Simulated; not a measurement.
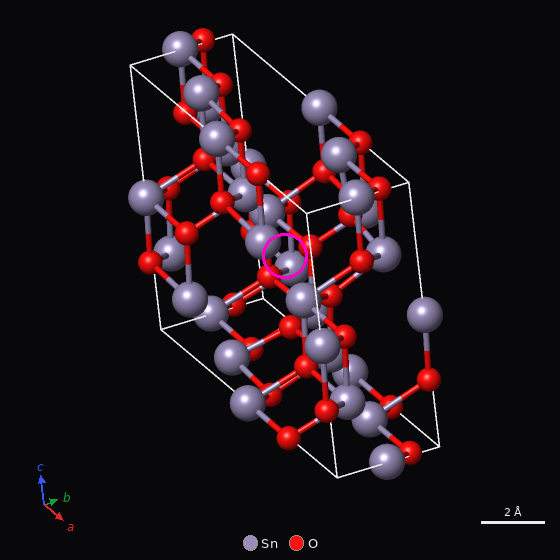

Ball-and-stick model, viewed slightly off an axis. Atoms at the boundary of the supercell (the box) are drawn once for each face, edge or corner they touch. The host is SnO, in a cell of 32 sites, and the cell carries a charge of -1. A ring marks the defect's site.

### Identify the point defect.

A tin vacancy. Around the empty site lie four O at about 2.5 Å.

Run with an electronic-structure code, DFT PBE, scalar-relativistic, plane waves, PAW and these settings: plane-wave cutoff 420 eV, a 3×3×3 sampling of the Brillouin zone, Gaussian smearing of 0.02 eV, collinear spins.

### Does the defect leave unpaired spin?

No net moment in this solution; with an odd number of electrons that comes from partly filled bands.

The atoms were relaxed in the host's cell with DFT PBE, scalar-relativistic, plane waves, PAW.

Time and hardware: the PBE relaxation behind this (31 atoms in its input) took 5.2 min of wall time on 4 threads of Intel Xeon at 2.5 GHz (Skylake/Cascade Lake), with a peak memory of 2.8 GiB. The machine was shared with other jobs. The program was a development build.
